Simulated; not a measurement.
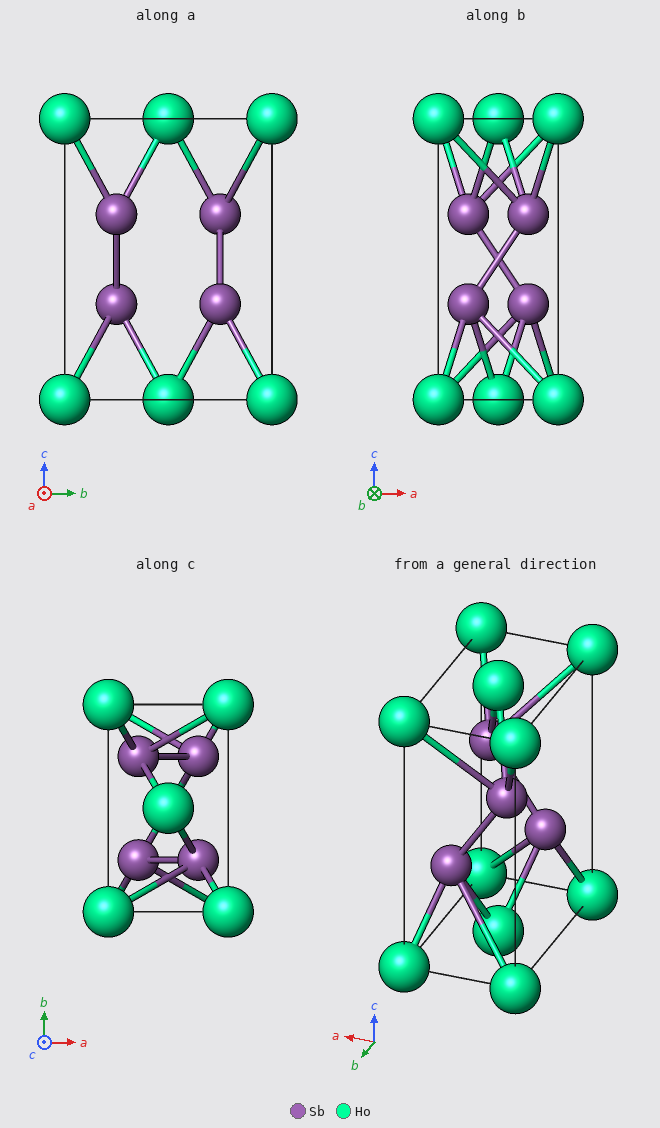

The image is a ball-and-stick drawing of a crystal, viewed along the a axis, along the b axis, along the c axis and from a general direction. Lines trace the edges of the conventional unit cell.

Sticks mark Ho–Sb up to 3.96 Å, Sb–Sb up to 3.22 Å (cut-off distances).

Q: Find the formula by counting the atoms in the cell.

A: HoSb2. The cell holds 2 Ho, 4 Sb, counting shared atoms by their share.

Q: Which Bravais lattice does it have?

A: Base-centred orthorhombic.

Q: Identify the space group.

A: C222 (No. 21), with Sb on 4k and Ho on 2a.

Provenance: a structure as deposited in the Crystallography Open Database. Earlier steps of the study may have refined or changed the cell and positions. It went into a calculation with the program.

At this level of theory the cell isn't at rest (compressed, at 6 GPa), so its distances can differ from those at equilibrium, the more so the softer the solid.

Run time: the run behind this (6 atoms in its input) took 3.5 min of wall time on 2 threads (processor not recorded). The program was a development build.
